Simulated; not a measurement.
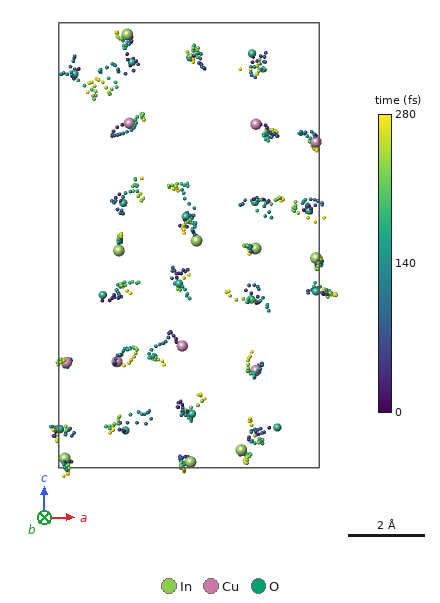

Molecular dynamics of InCuO2 with a Cu vacancy (31 atoms in the cell, charge -1), 280 fs long. It starts from the last geometry of an earlier run, with fresh velocities. Dots mark each atom's position at evenly spaced times, coloured by time; spheres stand at the starting positions. Seen along the b axis in the simulation cell.

Level of theory: DFT PBE, scalar-relativistic, plane waves, PAW. Settings: plane-wave cutoff 420 eV; k-point mesh 1 × 2 × 1; Fermi-Dirac smearing 0.05 eV; Langevin thermostat (NVT); set temperature 2400 K; time step 1 fs; friction 0.05 per fs.

### How do the atoms move?

Root-mean-square distances from the starting positions over the second half, with the common drift of all atoms taken out: O 0.60 Å, Cu 0.56 Å, In 0.35 Å. Against the typical shortest distance between atoms in the first frame, about 1.9 Å these are large excursions, but over 280 fs one can't yet tell strong vibration from the start of diffusion.

Limits of the set-up: the periodic images lie only 6.0 Å apart, so the values are limited by the cell's size; the cell is charged, on a uniform background, and energies carry no finite-size correction.

Cost: 34 min on 2 threads of Arm Neoverse V2, with other jobs on the host, peak memory 1.3 GiB.
